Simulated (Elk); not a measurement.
## InHg: density-of-states calculation

The run: density-of-states calculation of InHg (2 atoms in the cell). Method and program: DFT, LDA (Perdew-Wang), all-electron APW+lo, Dirac cores, scalar-relativistic bands, no spin polarisation (Elk 11.2.3 (patched build)).

The structure derives from an entry of the Crystallography Open Database.

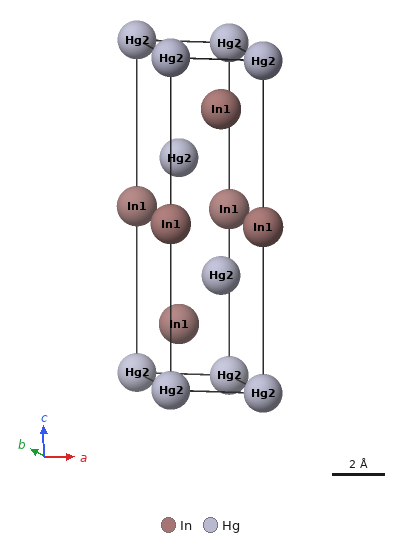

Fig. 1: The input geometry (spheres-only view of the cell 3 times as large as that of the calculation, set on its symmetry axes, seen slightly off an axis; atoms are numbered from 1 in the order of the input). An atom can appear more than once, as a periodic image.

## Key numbers

| quantity | value |
| --- | --- |
| outcome | converged |
| space group (tolerance 0.01 Å) | R-3m (166) |
| total energy | −25529.142608 hartree |
| Fermi energy | 0.204685 hartree |
| hardware | 1 thread of Intel Xeon @ 2.50GHz (Skylake/Cascade Lake), 192 GiB of memory available, shared host |
| wall time | 43 s |
| peak memory | 0.06 GiB |

## Remarks

The program warns: core states of species 1 leak from the muffin-tin. Spin–orbit coupling is left out, which matters for Hg.

## Input file (elk.in)
```
tasks
  0
  10

xctype
  3

rgkmax
  7.0

gmaxvr
  12.0

lmaxapw
  8

lmaxo
  6

lmaxi
  3

nrmtscf
  1.5

nempty
  10

epspot
  1e-06

epsengy
  1e-05

maxscl
  120

lradstp
  4

swidth
  0.003

sppath
  './'

avec
  3.39394811983 1.95949686067 8.23416663364
  -3.39394811983 1.95949686067 8.23416663364
  0.00000000000 -3.91899372114 8.23416663364

atoms
  2
  'In.in'
  1
  0.500000000000 0.500000000000 0.500000000000   0.000 0.000 0.000
  'Hg.in'
  1
  0.000000000000 0.000000000000 0.000000000000   0.000 0.000 0.000

ngridk
  8 8 8

wplot
  150 100 1
  -0.45 0.75
```

Run as:
```bash
OMP_NUM_THREADS=1 elk
```

## Standard output
```
┌─────────────────────────────────┐
│ Elk code version 11.2.3 started │
└─────────────────────────────────┘

┌──────────────────┐
│ Current task : 0 │
└──────────────────┘

Info(findsymcrys): atomic basis shift (lattice) :
  0.5000000000      0.5000000000      0.5000000000
See GEOMETRY.OUT for new atomic positions

Warning(gndstate): core states of species 1 leak from the muffin-tin :   0.1385684989E-03

┌───────────────────┐
│ Current task : 10 │
└───────────────────┘

Info(writedos):
 Total density of states written to TDOS.OUT

 Partial density of states written to PDOS_Sss_Aaaaa.OUT
 for all species and atoms

 Spin-quantisation axis :    0.000000000       0.000000000       1.000000000

 Eigenvalues of a random matrix symmetrised with the site
 symmetries in the Yₗₘ basis written to ELMIREP.OUT for all
 species and atoms. Degenerate eigenvalues correspond to
 irreducible representations of each site symmetry group

 Interstitial density of states written to IDOS.OUT

 Fermi energy is at zero in plots

 DOS units are states/Hartree/unit cell

┌──────────────────┐
│ Elk code stopped │
└──────────────────┘
```

## INFO.OUT (set-up, first and last loops)
```
┌─────────────────────────┐
│ Elk code version 11.2.3 │
└─────────────────────────┘

All units are atomic (Hartree, Bohr, etc.)

┌─────────────────────────────────────────────────┐
│ Ground-state run starting from atomic densities │
└─────────────────────────────────────────────────┘

Lattice vectors :
   3.393948120       1.959496861       8.234166634
  -3.393948120       1.959496861       8.234166634
   0.000000000      -3.918993721       8.234166634

Reciprocal lattice vectors :
  0.9256454556      0.5344216530      0.2543542286
 -0.9256454556      0.5344216530      0.2543542286
  0.1797861142E-16  -1.068843306      0.2543542286

Unit cell volume      :    328.5645267
Brillouin zone volume :   0.7549512905

Muffin-tin inner radius fraction :   0.1000000000E-01

Nuclei treated as point charges

Species : 1 (In)
 parameters loaded from : In.in
 name : indium
 nuclear charge    :   -49.00000000
 electronic charge :    49.00000000
 atomic mass :    209300.4102
 muffin-tin radius :    2.590000000
 number of radial points in muffin-tin :    897
 inner part over the whole radius :   0.9856313647E-02
 number on inner part of muffin-tin    :    645
 approximate nuclear radius :   0.8768807633E-04
 number of mesh points to nuclear radius :    335
 atomic positions (lattice), magnetic fields (Cartesian) :
  1 :   0.00000000  0.00000000  0.00000000    0.00000000  0.00000000  0.00000000

Species : 2 (Hg)
 parameters loaded from : Hg.in
 name : mercury
 nuclear charge    :   -80.00000000
 electronic charge :    80.00000000
 atomic mass :    365653.2015
 muffin-tin radius :    2.790000000
 number of radial points in muffin-tin :   1049
 inner part over the whole radius :   0.9413985626E-02
 number on inner part of muffin-tin    :    757
 approximate nuclear radius :   0.1038385165E-03
 number of mesh points to nuclear radius :    411
 atomic positions (lattice), magnetic fields (Cartesian) :
  1 :   0.50000000  0.50000000  0.50000000    0.00000000  0.00000000  0.00000000

Total number of atoms per unit cell :    2
Total muffin-tin volume :    163.7465866
 ratio of muffin-tin to unit cell volume :   0.4983696451

Spin treatment :
 spin-unpolarised

Number of Bravais lattice symmetries :   12
Number of crystal symmetries         :   12
Crystal has inversion symmetry
Real symmetric eigensolver will be used

k-point grid :      8     8     8
k-point offset :    0.000000000       0.000000000       0.000000000
k-point set is reduced with full crystal symmetry group
Total number of k-points :       65

Muffin-tin radius times maximum |G+k| :    7.000000000
 using average radius
Maximum |G+k| for APW functions       :    2.602230483
Maximum (1/2)|G+k|²                   :    3.385801744
Maximum |G| for potential and density :    12.00000000
Constant for pseudocharge density :    8
 order of it for each species :   15  15
 order of it for pair densities of each species (exact exchange by exxq0 0: 15) :    9  10
Radial integration step length :    4

G-vector grid sizes :     35    35    35
Number of G-vectors :     9577

Maximum angular momentum used for
 APW functions            :    8
 outer part of muffin-tin :    6
 inner part of muffin-tin :    3

Total nuclear charge    :   -129.0000000
Total core charge       :    92.00000000
Total valence charge    :    37.00000000
Total excess charge     :    0.000000000
Total electronic charge :    129.0000000

Effective Wigner radius, rₛ :   0.8471899292

Number of empty states         :     20
Total number of valence states :     39
Total number of core states    :     92

Third-order local-orbitals added for an l without core states : T
Total number of local-orbitals :     34

Exchange-correlation functional :      3     0     0
 Perdew-Wang/Ceperley-Alder, Phys. Rev. B 45, 13244 (1992)
 gradient requirement :    0
 local density approximation (LDA)

Smearing type :    3
 Fermi-Dirac
Smearing width :   0.3000000000E-02
Effective electronic temperature (K) :    947.3250744

Mixing type :    3
 Broyden mixing, J. Phys. A: Math. Gen. 17, L317 (1984)

Kohn-Sham potential initialised from atomic data

┌──────────────────────────────┐
│ Self-consistent loop started │
└──────────────────────────────┘

┌─────────────────┐
│ Loop number : 1 │
└─────────────────┘

Energies :
 Fermi                       :     0.93948222162762E-01
 sum of occupied eigenvalues :     -15660.523123904
 electron kinetic            :      28837.707285347
 core electron kinetic       :      28423.081018088
 Coulomb                     :     -53849.761897011
 Coulomb potential           :     -43814.738492805
 nuclear-nuclear             :     -2245.5325022925
 electron-nuclear            :     -59442.229719233
 Hartree                     :      7838.0003245143
 Madelung                    :     -31942.392650609
 xc potential                :     -683.49191644719
 exchange                    :     -504.29257728703
 correlation                 :     -13.071683818238
 electron entropic           :    -0.61056537505101E-03
 total energy                :     -25529.419483334

Charges :
 core                        :    92.00000000
 valence                     :    37.00000000
 interstitial                :    2.811379667
 muffin-tins (core leakage)
  species : 1 (In)
   atom 1                    :    47.33193423     (  0.1431856692E-03)
  species : 2 (Hg)
   atom 1                    :    78.85668611     (  0.7911941681E-04)
 total in muffin-tins        :    126.1886203
 total calculated charge     :    128.9993402
 total charge                :    129.0000000
 error                       :   0.6598019976E-03

┌─────────────────┐
│ Loop number : 2 │
└─────────────────┘

Energies :
 Fermi                       :     0.94865267704946E-01
 sum of occupied eigenvalues :     -15660.548199779
 electron kinetic            :      28837.525511015
 core electron kinetic       :      28423.013919885
 Coulomb                     :     -53849.930445986
 Coulomb potential           :     -43814.596564089
 nuclear-nuclear             :     -2245.5325022925
 electron-nuclear            :     -59442.708352464
 Hartree                     :      7838.3104087712
 Madelung                    :     -31942.632163941
 xc potential                :     -683.47714670534
 exchange                    :     -504.30040046929
 correlation                 :     -13.071876644112
 electron entropic           :    -0.60980407272695E-03
 total energy                :     -25529.777821888

Charges :
 core                        :    92.00000000
 valence                     :    37.00000000
 interstitial                :    2.808949666
 muffin-tins (core leakage)
  species : 1 (In)
   atom 1                    :    47.33094561     (  0.1431199795E-03)
  species : 2 (Hg)
   atom 1                    :    78.86010472     (  0.7897945481E-04)
 total in muffin-tins        :    126.1910503
 total calculated charge     :    128.9993406
 total charge                :    129.0000000
 error                       :   0.6594397578E-03

RMS change in Kohn-Sham potential (target) :   0.9557363429E-01 (  0.1000000000E-05)
Absolute change in total energy (target)   :   0.3583385541     (  0.1000000000E-04)

[... loops left out ...]

┌──────────────────┐
│ Loop number : 18 │
└──────────────────┘

Energies :
 Fermi                       :     0.20468473437052
 sum of occupied eigenvalues :     -15651.845023651
 electron kinetic            :      28844.408472436
 core electron kinetic       :      28425.167292442
 Coulomb                     :     -53855.880406963
 Coulomb potential           :     -43809.218144358
 nuclear-nuclear             :     -2245.5325022925
 electron-nuclear            :     -59459.974692261
 Hartree                     :      7849.6267875912
 Madelung                    :     -31951.271334784
 xc potential                :     -687.03535172938
 exchange                    :     -504.59066058415
 correlation                 :     -13.079421130012
 electron entropic           :    -0.59155164695774E-03
 total energy                :     -25529.142607792

Charges :
 core                        :    92.00000000
 valence                     :    37.00000000
 interstitial                :    2.713517954
 muffin-tins (core leakage)
  species : 1 (In)
   atom 1                    :    47.30787556     (  0.1385684997E-03)
  species : 2 (Hg)
   atom 1                    :    78.97860648     (  0.7351629418E-04)
 total in muffin-tins        :    126.2864820
 total calculated charge     :    128.9993617
 total charge                :    129.0000000
 error                       :   0.6382711765E-03

RMS change in Kohn-Sham potential (target) :   0.7495315428E-08 (  0.1000000000E-05)
Absolute change in total energy (target)   :   0.3399414709E-05 (  0.1000000000E-04)

Convergence targets achieved

┌──────────────────┐
│ Loop number : 19 │
└──────────────────┘

Energies :
 Fermi                       :     0.20468473167128
 sum of occupied eigenvalues :     -15651.845023912
 electron kinetic            :      28844.408472226
 core electron kinetic       :      28425.167292251
 Coulomb                     :     -53855.880406942
 Coulomb potential           :     -43809.218144353
 nuclear-nuclear             :     -2245.5325022925
 electron-nuclear            :     -59459.974692234
 Hartree                     :      7849.6267875842
 Madelung                    :     -31951.271334766
 xc potential                :     -687.03535178505
 exchange                    :     -504.59066058427
 correlation                 :     -13.079421129908
 electron entropic           :    -0.59155163875668E-03
 total energy                :     -25529.142607982

Charges :
 core                        :    92.00000000
 valence                     :    37.00000000
 interstitial                :    2.713517961
 muffin-tins (core leakage)
  species : 1 (In)
   atom 1                    :    47.30787555     (  0.1385684989E-03)
  species : 2 (Hg)
   atom 1                    :    78.97860649     (  0.7351629785E-04)
 total in muffin-tins        :    126.2864820
 total calculated charge     :    128.9993617
 total charge                :    129.0000000
 error                       :   0.6382711733E-03

┌──────────────────────────────┐
│ Self-consistent loop stopped │
└──────────────────────────────┘

Warning : core states of species 1 leak from the muffin-tin :   0.1385684989E-03

Wrote STATE.OUT
```

## File EVALCORE.OUT
```
Species :    1 (In), atom :    1
 n =  1, l =  0, k =  1 :   -1017.748076
 n =  2, l =  0, k =  1 :   -152.0765605
 n =  2, l =  1, k =  1 :   -141.8778469
 n =  2, l =  1, k =  2 :   -134.1391275
 n =  3, l =  0, k =  1 :   -28.54812658
 n =  3, l =  1, k =  1 :   -24.42641194
 n =  3, l =  1, k =  2 :   -23.02863341
 n =  3, l =  2, k =  2 :   -15.71009407
 n =  3, l =  2, k =  3 :   -15.42336060
 n =  4, l =  0, k =  1 :   -4.025271491

Species :    2 (Hg), atom :    1
 n =  1, l =  0, k =  1 :   -3049.286146
 n =  2, l =  0, k =  1 :   -539.8059116
 n =  2, l =  1, k =  1 :   -517.9852181
 n =  2, l =  1, k =  2 :   -446.4682297
 n =  3, l =  0, k =  1 :   -127.8461162
 n =  3, l =  1, k =  1 :   -118.0119082
 n =  3, l =  1, k =  2 :   -102.1734542
 n =  3, l =  2, k =  2 :   -85.86419379
 n =  3, l =  2, k =  3 :   -82.46830370
 n =  4, l =  0, k =  1 :   -27.85049732
 n =  4, l =  1, k =  1 :   -23.63784683
 n =  4, l =  1, k =  2 :   -19.80381287
 n =  4, l =  2, k =  2 :   -12.91235359
 n =  4, l =  2, k =  3 :   -12.19754832
 n =  4, l =  3, k =  3 :   -3.317300153
 n =  4, l =  3, k =  4 :   -3.162933854
 n =  5, l =  0, k =  1 :   -4.037820019
```

## File LINENGY.OUT
```
Species : 1 (In), atom : 1
 APW functions :
  l = 0, energy derivative = 0 :   0.1500000000
  l = 1, energy derivative = 0 :   0.1500000000
  l = 2, energy derivative = 0 :   0.1500000000
  l = 3, energy derivative = 0 :   0.1500000000
  l = 4, energy derivative = 0 :   0.1500000000
  l = 5, energy derivative = 0 :   0.1500000000
  l = 6, energy derivative = 0 :   0.1500000000
  l = 7, energy derivative = 0 :   0.1500000000
  l = 8, energy derivative = 0 :   0.1500000000
 local-orbital functions :
  l.o. = 1, l = 0, energy derivative = 0 :   0.1500000000
  l.o. = 1, l = 0, energy derivative = 1 :   0.1500000000
  l.o. = 2, l = 1, energy derivative = 0 :   0.1500000000
  l.o. = 2, l = 1, energy derivative = 1 :   0.1500000000
  l.o. = 3, l = 2, energy derivative = 0 :   0.1500000000
  l.o. = 3, l = 2, energy derivative = 1 :   0.1500000000
  l.o. = 4, l = 1, energy derivative = 0 :   0.1500000000
  l.o. = 4, l = 1, energy derivative = 0 :   -2.503408110
  l.o. = 5, l = 2, energy derivative = 0 :   0.1500000000
  l.o. = 5, l = 2, energy derivative = 0 :  -0.3207439688

Species : 2 (Hg), atom : 1
 APW functions :
  l = 0, energy derivative = 0 :   0.1500000000
  l = 1, energy derivative = 0 :   0.1500000000
  l = 2, energy derivative = 0 :   0.1500000000
  l = 3, energy derivative = 0 :   0.1500000000
  l = 4, energy derivative = 0 :   0.1500000000
  l = 5, energy derivative = 0 :   0.1500000000
  l = 6, energy derivative = 0 :   0.1500000000
  l = 7, energy derivative = 0 :   0.1500000000
  l = 8, energy derivative = 0 :   0.1500000000
 local-orbital functions :
  l.o. = 1, l = 0, energy derivative = 0 :   0.1500000000
  l.o. = 1, l = 0, energy derivative = 1 :   0.1500000000
  l.o. = 2, l = 1, energy derivative = 0 :   0.1500000000
  l.o. = 2, l = 1, energy derivative = 1 :   0.1500000000
  l.o. = 3, l = 2, energy derivative = 0 :   0.1500000000
  l.o. = 3, l = 2, energy derivative = 1 :   0.1500000000
  l.o. = 4, l = 1, energy derivative = 0 :   0.1500000000
  l.o. = 4, l = 1, energy derivative = 0 :   -2.134292664
  l.o. = 5, l = 2, energy derivative = 0 :   0.1500000000
  l.o. = 5, l = 2, energy derivative = 0 :  -0.3936275838E-01
```

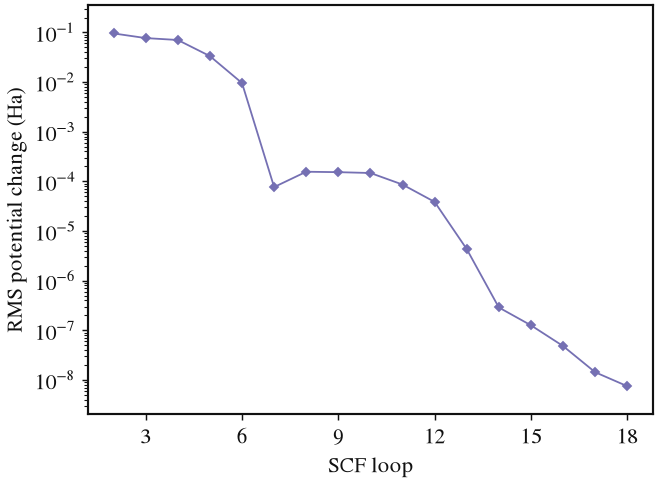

Fig. 2: Convergence of the self-consistent field: RMS potential change against the SCF loop. The residual comes down, with one marked jump up, by a factor of about 2, at step 8.

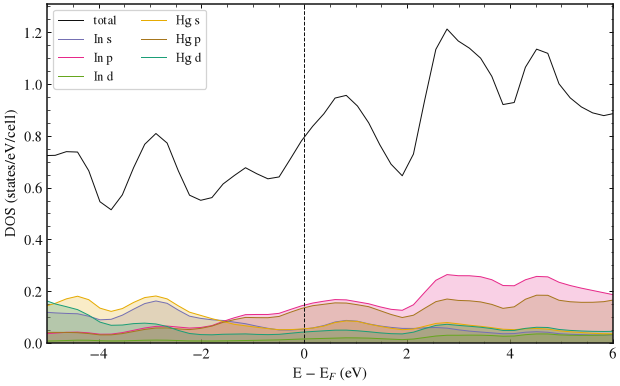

Fig. 3: Density of states (resolved by atom and angular momentum inside the muffin-tin spheres), with energies from the Fermi level.
